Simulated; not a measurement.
## Run report: Cu$_{8}$B, geometry relaxation (part 1 of 3)

- system: Cu$_{8}$B (slab, 9 atoms in the cell)
- method: DFT PBEsol, scalar-relativistic, plane waves, PAW, no spin polarisation

The structure derives from a Materials Project entry. The input holds or restrains some coordinates. Forces given for the steps count only the free coordinates. It belongs to a series of runs on one base structure; here: B put at a top Cu site.

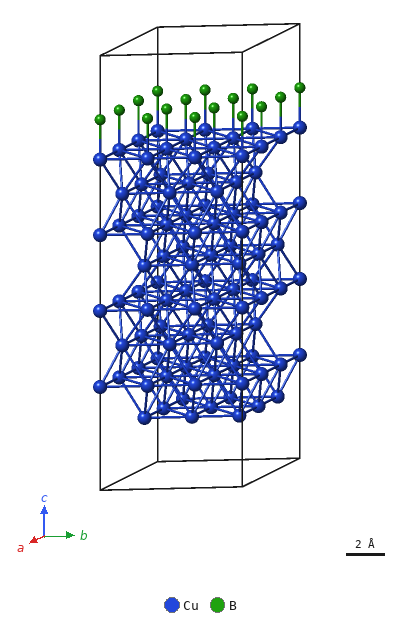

The starting structure (ball-and-stick view of the 3 × 3 repeat of the cell, with the vacuum cut short, seen slightly off an axis). An atom can appear more than once, as a periodic image.

**Key numbers**

```json
{"quantity": "outcome", "value": "converged under the restraints of the input"}
{"quantity": "electrons treated", "value": "155"}
{"quantity": "free energy", "value": "−52859.1061 eV"}
{"quantity": "work function, top face", "value": "5.77 eV"}
{"quantity": "work function, bottom face", "value": "5.00 eV"}
{"quantity": "Fermi energy", "value": "6.539 eV"}
{"quantity": "gap on the k-point mesh", "value": "none (metallic)"}
{"quantity": "final volume", "value": "183.72 Å³"}
{"quantity": "work function (upper face)", "value": "5.77 eV"}
{"quantity": "largest force (length of the vector) at the end, held atoms and coordinates included", "value": "0.066 eV/Å"}
{"quantity": "hardware", "value": "2 threads of Intel Xeon @ 2.50GHz (Skylake/Cascade Lake), 189 GiB of memory available, shared host"}
{"quantity": "wall time", "value": "3.4 min (CPU time 6.6 min)"}
{"quantity": "peak memory", "value": "0.66 GiB"}
```

**Notes**

The program warns: the exchange-correlation potential is rough where the density is thin.

**Input**
```yaml
crystal:
  lattice:
    - [2.5197984277, 0.0, 0.0]
    - [-1.2598992139, 2.1822094508, 0.0]
    - [0.0, 0.0, 33.4116958754]
  atoms:
    - { symbol: Cu, position: [0.3333333333, 0.6666666667, 0.2544019326] }
    - { symbol: Cu, position: [0.0, 0.0, 0.3160214835] }
    - { symbol: Cu, position: [0.6666666667, 0.3333333333, 0.3776410345] }
    - { symbol: Cu, position: [0.0, 0.0, 0.4392605854] }
    - { symbol: Cu, position: [0.3333333333, 0.6666666667, 0.5007879102] }
    - { symbol: Cu, position: [0.0, 0.0, 0.5621473593] }
    - { symbol: Cu, position: [0.6666666667, 0.3333333333, 0.6232998308] }
    - { symbol: Cu, position: [0.0, 0.0, 0.6844852588] }
    - { symbol: B, position: [0.0, 0.0, 0.7491332793] }
basis:
  ecutwfc: 420
kpoints:
  mp_grid: { grid: [12, 12, 1] }
hamiltonian:
  xc: pbesol
scf:
  occupations: { method: gaussian, width: 0.1 }
output:
  forces: true
  eigenvalues: true
  write_density: true
  write_potential: true
  elf: true
  volumetric_format: npy
relax:
  adjacent_minimum: "off"
  f_tol: 0.03
  max_steps: 70
  constraints: [{ sites: [0, 1, 2, 3] }]
efield:
  axis: 3
  dipole_correction: true
  ramp_width: 0.04
```

Launched with:
```bash
dft run input.yaml --threads 2 --pin off --max-ram 5120MiB --backend cpu --events-out ev --progress --plain --runs-dir out
```

**Output**
```
Engine: dft, x86_64-unknown-linux-gnu
Pseudopotentials: kind: paw
Pseudopotential: Cu, paw, valence charge 19, recommended cutoff 420 eV (normal), Cu.paw
Pseudopotential: B, paw, valence charge 3, recommended cutoff 420 eV (normal), B.paw
Functional definition: PBEsol
  exchange = pbesol_x
  correlation = pbesol_c
Crystal: 9 atoms, lattice volume = 183.722 Å³
Basis set: ecut = 420 eV, 3621 PW (Γ), exchange–correlation on 36×36×450 points (8 copies of the dense FFT grid, shifted against one another)
Bands: 93, of which v1, the nominal top of the filled ones, is band 78 counted from 1 (77 counted from 0)
Symmetry: 6 space group operations
Space group: P3m1 (ITA 156), of the structure as read, at distance tolerance 5.7e-5 Å
k-points: 19 of 144 (time reversal used)
Non-local potential: Cu, projectors of the file, l = 0: 3, l = 1: 2, l = 2: 3, l = 3: 1
Non-local potential: B, projectors of the file, l = 0: 2, l = 1: 2, l = 2: 1
PAW form: soft (Blöchl's): semilocal exchange-correlation on the pseudo side does not see the compensation charge
PAW frozen core: Cu, regenerated for the run's functional, and the local potential with it (the file was generated under x = pbe(κ = 0.804, μ = 0.2195149727645171), c = pbe(β = 0.06672455060314922))
PAW frozen core: B, regenerated for the run's functional, and the local potential with it (the file was generated under x = pbe(κ = 0.804, μ = 0.2195149727645171), c = pbe(β = 0.06672455060314922))
PAW one-centre angular grid: Cu, 590 points (default); XC on 64 Gauss nodes
PAW one-centre angular grid: B, 110 points (default); XC on 64 Gauss nodes
Initial density: superposition of atomic densities (neutral atoms: chi_scale 0, normalization atom), corrected by the library's trained network
Initial wavefunctions: pseudopotential atomic-orbital guess
Functional: x = pbesol(κ = 0.804, μ = 0.12345679012345678), c = pbesol(β = 0.046)
SCF iter   1: F=—  HF=-52859.101244 eV  |F-HF|=—  |Δ(HF+E_count)|=         —  Δρ=1.67e-2  dr2=1.59e0  ethr=1.77e-3  p=-0.009 e·Å  D=-8.97e-3 V/Å  ΔV_dip=0.30 eV  dr2_dipole=1.05e0  V_vac-E_F(+/−)=5.18/4.88 eV  ⟨swp⟩=6.8  Hψ=6999  notcnv=0  defer=55
efield: sawtooth ramp at fractional position 0.9818 (placed from the atoms, in the widest stretch of the axis that holds none; the zero of the levels goes with the place), width 0.0400; the density the first Hamiltonian is built on has a dipole p = -0.009 e·Å; the dipole correction subtracts the counter field D = -8.97e-3 V/Å, which shifts the + side's vacuum level by +0.30 eV against the − side's; the planar-averaged density in the ramp window peaks in size at 3.9e-5 e/Å³
preconditioner: auto → LDOS  [metal: Δε(μ)=0.007 eV  Ē_g=8.563 eV  σ=0.100 eV  W_gap=0.04  n_scr=28 (ndim 8)  ℏωp=26.1 eV  f_vac=0.425  D(μ)=4.81/eV (n_scr^D=22)  β→1.0]
SCF iter   2: F=—  HF=-52859.485545 eV  |F-HF|=—  |Δ(HF+E_count)|=   3.84e-1  Δρ=4.15e-2  dr2=1.76e0  ethr=1.03e-3  p=-0.019 e·Å  D=-1.92e-2 V/Å  ΔV_dip=0.64 eV  dr2_dipole=1.59e-2  V_vac-E_F(+/−)=5.64/5.00 eV  ⟨swp⟩=2.6  Hψ=3025  notcnv=0  defer=159
SCF iter   3: F=—  HF=-52859.212190 eV  |F-HF|=—  |Δ(HF+E_count)|=   2.73e-1  Δρ=2.57e-2  dr2=6.64e-1  ethr=1.03e-3  p=-0.019 e·Å  D=-1.89e-2 V/Å  ΔV_dip=0.63 eV  dr2_dipole=6.86e-4  V_vac-E_F(+/−)=5.61/4.97 eV  ⟨swp⟩=2.0  Hψ=2125  notcnv=0  defer=158
SCF iter   4: F=—  HF=-52859.046398 eV  |F-HF|=—  |Δ(HF+E_count)|=   1.66e-1  Δρ=2.96e-3  dr2=1.31e-2  ethr=4.29e-4  p=-0.022 e·Å  D=-2.21e-2 V/Å  ΔV_dip=0.74 eV  dr2_dipole=3.68e-6  V_vac-E_F(+/−)=5.64/4.90 eV  ⟨swp⟩=2.2  Hψ=2777  notcnv=0  defer=156
SCF iter   5: F=—  HF=-52859.042774 eV  |F-HF|=—  |Δ(HF+E_count)|=   3.62e-3  Δρ=1.56e-3  dr2=1.18e-2  ethr=8.43e-6  p=-0.022 e·Å  D=-2.16e-2 V/Å  ΔV_dip=0.72 eV  dr2_dipole=5.17e-3  V_vac-E_F(+/−)=5.65/4.92 eV  ⟨swp⟩=3.0  Hψ=3668  notcnv=0  defer=151
SCF iter   6: F=—  HF=-52859.042372 eV  |F-HF|=—  |Δ(HF+E_count)|=   4.02e-4  Δρ=5.21e-4  dr2=2.11e-3  ethr=7.60e-6  p=-0.021 e·Å  D=-2.11e-2 V/Å  ΔV_dip=0.71 eV  dr2_dipole=1.27e-4  V_vac-E_F(+/−)=5.64/4.94 eV  ⟨swp⟩=1.1  Hψ=1609  notcnv=0  defer=151
SCF iter   7: F=—  HF=-52859.042407 eV  |F-HF|=—  |Δ(HF+E_count)|=   3.55e-5  Δρ=3.12e-4  dr2=5.56e-4  ethr=1.36e-6  p=-0.021 e·Å  D=-2.07e-2 V/Å  ΔV_dip=0.69 eV  dr2_dipole=2.71e-4  V_vac-E_F(+/−)=5.65/4.96 eV  ⟨swp⟩=1.6  Hψ=1702  notcnv=0  defer=151
SCF iter   8: F=—  HF=-52859.042384 eV  |F-HF|=—  |Δ(HF+E_count)|=   2.31e-5  Δρ=1.02e-4  dr2=8.82e-5  ethr=3.59e-7  p=-0.021 e·Å  D=-2.03e-2 V/Å  ΔV_dip=0.68 eV  dr2_dipole=7.68e-5  V_vac-E_F(+/−)=5.66/4.98 eV  ⟨swp⟩=1.9  Hψ=2116  notcnv=0  defer=151
SCF iter   9: F=—  HF=-52859.042386 eV  |F-HF|=—  |Δ(HF+E_count)|=   1.60e-6  Δρ=1.07e-4  dr2=2.95e-5  ethr=1.45e-8  p=-0.020 e·Å  D=-2.00e-2 V/Å  ΔV_dip=0.67 eV  dr2_dipole=6.31e-6  V_vac-E_F(+/−)=5.66/4.99 eV  ⟨swp⟩=21.4  Hψ=20795  notcnv=0
SCF iter  10: F=-52859.042374 eV  HF=-52859.042386 eV  |F-HF|=1.25e-5  |Δ(HF+E_count)|=   3.63e-7  Δρ=6.43e-5  dr2=7.97e-6  ethr=1.45e-8  p=-0.020 e·Å  D=-1.99e-2 V/Å  ΔV_dip=0.66 eV  dr2_dipole=4.10e-6  V_vac-E_F(+/−)=5.66/4.99 eV  ⟨swp⟩=15.4  Hψ=18231  notcnv=0
SCF 1 converged in 10 iterations: F = -52859.042374 eV  dr2 = 7.97e-6
  greatest PAW one-centre occupation: 1.000 electrons in one spin orbital (limit 2), on the Cu atom at site 0 (counted from 0), in its partial waves of l = 0
relax step   1: F+E_penalty+E_count = -52859.04237377 eV  Δ(F+E_penalty+E_count) = +0.000e0 eV  max|allowed force component| = 8.180e-1 eV/Å  Δτ_max = 0.0000 Å  (10 SCF iters, dr2 threshold 2.25e-5 eV, accepted)
Initial density: handed on by an earlier stage of this run
Initial wavefunctions: those handed on with the density
iter 1 solved again at ethr=1.04e-5 eV; its pass at ethr=3.10e-3 eV (dr2=1.61e-2 eV) is discarded
SCF iter   1: F=—  HF=-52859.082707 eV  |F-HF|=—  |Δ(HF+E_count)|=         —  Δρ=2.53e-3  dr2=1.67e-2  ethr=1.04e-5  p=-0.020 e·Å  D=-1.99e-2 V/Å  ΔV_dip=0.66 eV  dr2_dipole=3.79e-3  V_vac-E_F(+/−)=5.66/4.99 eV  ⟨swp⟩=2.2  Hψ=5178  notcnv=0  defer=160
efield: sawtooth ramp at fractional position 0.9818 (handed on by an earlier solve), width 0.0400; the density the first Hamiltonian is built on has a dipole p = -0.020 e·Å; the dipole correction subtracts the counter field D = -1.99e-2 V/Å, which shifts the + side's vacuum level by +0.66 eV against the − side's; the planar-averaged density in the ramp window peaks in size at 1.0e-5 e/Å³
preconditioner: auto → LDOS  [metal: Δε(μ)=0.015 eV  Ē_g=8.715 eV  σ=0.100 eV  W_gap=0.08  n_scr=28 (ndim 8)  ℏωp=26.1 eV  f_vac=0.426  D(μ)=4.91/eV (n_scr^D=22)  β→1.0]
SCF iter   2: F=—  HF=-52859.082747 eV  |F-HF|=—  |Δ(HF+E_count)|=   4.02e-5  Δρ=2.96e-3  dr2=9.53e-3  ethr=1.04e-5  p=-0.021 e·Å  D=-2.08e-2 V/Å  ΔV_dip=0.69 eV  dr2_dipole=2.17e-4  V_vac-E_F(+/−)=5.69/4.99 eV  ⟨swp⟩=2.1  Hψ=3160  notcnv=0  defer=160
SCF iter   3: F=—  HF=-52859.081106 eV  |F-HF|=—  |Δ(HF+E_count)|=   1.64e-3  Δρ=1.44e-3  dr2=3.47e-3  ethr=6.15e-6  p=-0.021 e·Å  D=-2.10e-2 V/Å  ΔV_dip=0.70 eV  dr2_dipole=3.08e-4  V_vac-E_F(+/−)=5.70/4.99 eV  ⟨swp⟩=2.1  Hψ=3199  notcnv=0  defer=160
SCF iter   4: F=—  HF=-52859.080743 eV  |F-HF|=—  |Δ(HF+E_count)|=   3.63e-4  Δρ=5.35e-4  dr2=5.60e-4  ethr=2.24e-6  p=-0.021 e·Å  D=-2.11e-2 V/Å  ΔV_dip=0.71 eV  dr2_dipole=1.06e-5  V_vac-E_F(+/−)=5.70/5.00 eV  ⟨swp⟩=2.0  Hψ=2104  notcnv=0  defer=160
SCF iter   5: F=—  HF=-52859.080688 eV  |F-HF|=—  |Δ(HF+E_count)|=   5.58e-5  Δρ=2.22e-4  dr2=1.21e-4  ethr=3.61e-7  p=-0.022 e·Å  D=-2.12e-2 V/Å  ΔV_dip=0.71 eV  dr2_dipole=8.51e-6  V_vac-E_F(+/−)=5.70/5.00 eV  ⟨swp⟩=2.0  Hψ=2463  notcnv=0  defer=160
SCF iter   6: F=-52859.080680 eV  HF=-52859.080682 eV  |F-HF|=2.33e-6  |Δ(HF+E_count)|=   5.36e-6  Δρ=4.87e-5  dr2=6.73e-6  ethr=2.70e-8  p=-0.022 e·Å  D=-2.12e-2 V/Å  ΔV_dip=0.71 eV  dr2_dipole=1.86e-7  V_vac-E_F(+/−)=5.71/5.00 eV  ⟨swp⟩=19.1  Hψ=18814  notcnv=0
SCF 2 converged in 6 iterations: F = -52859.080680 eV  dr2 = 6.73e-6
relax step   2: F+E_penalty+E_count = -52859.08067988 eV  Δ(F+E_penalty+E_count) = -3.831e-2 eV  max|allowed force component| = 5.759e-1 eV/Å  Δτ_max = 0.0416 Å  (6 SCF iters, dr2 threshold 4.18e-5 eV, accepted)
SCF iter   1: F=—  HF=-52859.112293 eV  |F-HF|=—  |Δ(HF+E_count)|=         —  Δρ=5.78e-3  dr2=7.22e-2  ethr=4.14e-4  p=-0.022 e·Å  D=-2.12e-2 V/Å  ΔV_dip=0.71 eV  dr2_dipole=1.74e-3  V_vac-E_F(+/−)=5.71/5.00 eV  ⟨swp⟩=4.5  Hψ=3731  notcnv=0  defer=159
efield: sawtooth ramp at fractional position 0.9818 (handed on by an earlier solve), width 0.0400; the density the first Hamiltonian is built on has a dipole p = -0.022 e·Å; the dipole correction subtracts the counter field D = -2.12e-2 V/Å, which shifts the + side's vacuum level by +0.71 eV against the − side's; the planar-averaged density in the ramp window peaks in size at 3.2e-6 e/Å³
preconditioner: auto → LDOS  [metal: Δε(μ)=0.012 eV  Ē_g=8.741 eV  σ=0.100 eV  W_gap=0.07  n_scr=28 (ndim 8)  ℏωp=26.1 eV  f_vac=0.428  D(μ)=5.01/eV (n_scr^D=22)  β→1.0]
SCF iter   2: F=—  HF=-52859.112861 eV  |F-HF|=—  |Δ(HF+E_count)|=   5.68e-4  Δρ=6.46e-3  dr2=4.43e-2  ethr=4.66e-5  p=-0.023 e·Å  D=-2.28e-2 V/Å  ΔV_dip=0.76 eV  dr2_dipole=6.05e-4  V_vac-E_F(+/−)=5.76/5.00 eV  ⟨swp⟩=2.2  Hψ=3638  notcnv=0  defer=160
SCF iter   3: F=—  HF=-52859.103945 eV  |F-HF|=—  |Δ(HF+E_count)|=   8.92e-3  Δρ=2.52e-3  dr2=1.19e-2  ethr=2.86e-5  p=-0.024 e·Å  D=-2.32e-2 V/Å  ΔV_dip=0.78 eV  dr2_dipole=7.13e-4  V_vac-E_F(+/−)=5.77/4.99 eV  ⟨swp⟩=2.6  Hψ=3268  notcnv=0  defer=160
SCF iter   4: F=—  HF=-52859.102713 eV  |F-HF|=—  |Δ(HF+E_count)|=   1.23e-3  Δρ=1.17e-3  dr2=2.76e-3  ethr=7.66e-6  p=-0.024 e·Å  D=-2.36e-2 V/Å  ΔV_dip=0.79 eV  dr2_dipole=1.25e-6  V_vac-E_F(+/−)=5.79/5.00 eV  ⟨swp⟩=2.1  Hψ=2433  notcnv=0  defer=160
SCF iter   5: F=—  HF=-52859.102477 eV  |F-HF|=—  |Δ(HF+E_count)|=   2.37e-4  Δρ=4.11e-4  dr2=4.07e-4  ethr=1.78e-6  p=-0.024 e·Å  D=-2.38e-2 V/Å  ΔV_dip=0.80 eV  dr2_dipole=2.27e-10  V_vac-E_F(+/−)=5.79/5.00 eV  ⟨swp⟩=2.0  Hψ=2533  notcnv=0  defer=160
SCF iter   6: F=—  HF=-52859.102463 eV  |F-HF|=—  |Δ(HF+E_count)|=   1.35e-5  Δρ=1.32e-4  dr2=5.62e-5  ethr=2.63e-7  p=-0.024 e·Å  D=-2.39e-2 V/Å  ΔV_dip=0.80 eV  dr2_dipole=2.61e-5  V_vac-E_F(+/−)=5.80/5.00 eV  ⟨swp⟩=2.1  Hψ=2476  notcnv=0  defer=160
SCF iter   7: F=—  HF=-52859.102472 eV  |F-HF|=—  |Δ(HF+E_count)|=   9.03e-6  Δρ=6.72e-5  dr2=3.02e-5  ethr=1.34e-8  p=-0.024 e·Å  D=-2.39e-2 V/Å  ΔV_dip=0.80 eV  dr2_dipole=1.88e-5  V_vac-E_F(+/−)=5.80/5.00 eV  ⟨swp⟩=20.1  Hψ=19862  notcnv=0
SCF iter   8: F=-52859.102456 eV  HF=-52859.102476 eV  |F-HF|=2.05e-5  |Δ(HF+E_count)|=   4.05e-6  Δρ=4.85e-5  dr2=1.28e-5  ethr=1.34e-8  p=-0.024 e·Å  D=-2.39e-2 V/Å  ΔV_dip=0.80 eV  dr2_dipole=8.30e-6  V_vac-E_F(+/−)=5.80/5.00 eV  ⟨swp⟩=15.0  Hψ=17585  notcnv=0
SCF 3 converged in 8 iterations: F = -52859.102456 eV  dr2 = 1.28e-5
relax step   3: F+E_penalty+E_count = -52859.10245558 eV  Δ(F+E_penalty+E_count) = -2.178e-2 eV  max|allowed force component| = 2.315e-1 eV/Å  Δτ_max = 0.0822 Å  (8 SCF iters, dr2 threshold 2.07e-5 eV, accepted)
```
